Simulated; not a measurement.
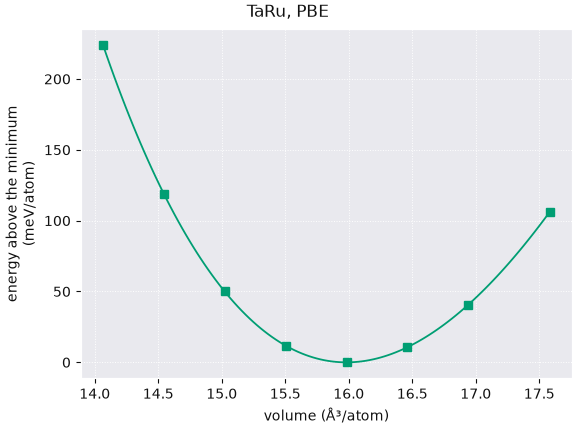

The figure shows the energy above the minimum against volume for TaRu, space group Pm-3m (No. 221).

Cell as given: a = 3.174 Å, b = 3.174 Å, c = 3.174 Å, α = 90.00°, β = 90.00°, γ = 90.00°; 2 atoms.

Computed with an electronic-structure code: third-order Birch-Murnaghan fit to density functional energies at scaled volumes of the given relaxed cell, shape and atoms relaxed at each volume (as far as symmetry leaves them free); energies count from the fitted minimum; plane waves with PAW datasets, Γ-centred k mesh. Level: PBE, no spin polarisation.

- wave cutoff: 420 eV
- k mesh: 14×14×14
- occupations: Gaussian
- smearing width: 0.1 eV

Give the values behind the plot as a table.

```tsv
volume (Å³/atom)	energy above the minimum (meV/atom)
14.065	224.0
14.544	118.9
15.024	50.0
15.503	11.7
15.983	-0.1
16.462	10.7
16.942	40.8
17.581	106.0
```

Limits of the calculation: no spin polarisation, a magnetic state may lie lower.

Timing: 8 of the runs behind this (inputs of 2 atoms) took 2.2 to 11 s of wall time each (median 3.5 s), on one thread of Arm Neoverse V1 or Intel Xeon 6975P-C (Granite Rapids), where recorded. Some hosts were shared, and the program was a development build.
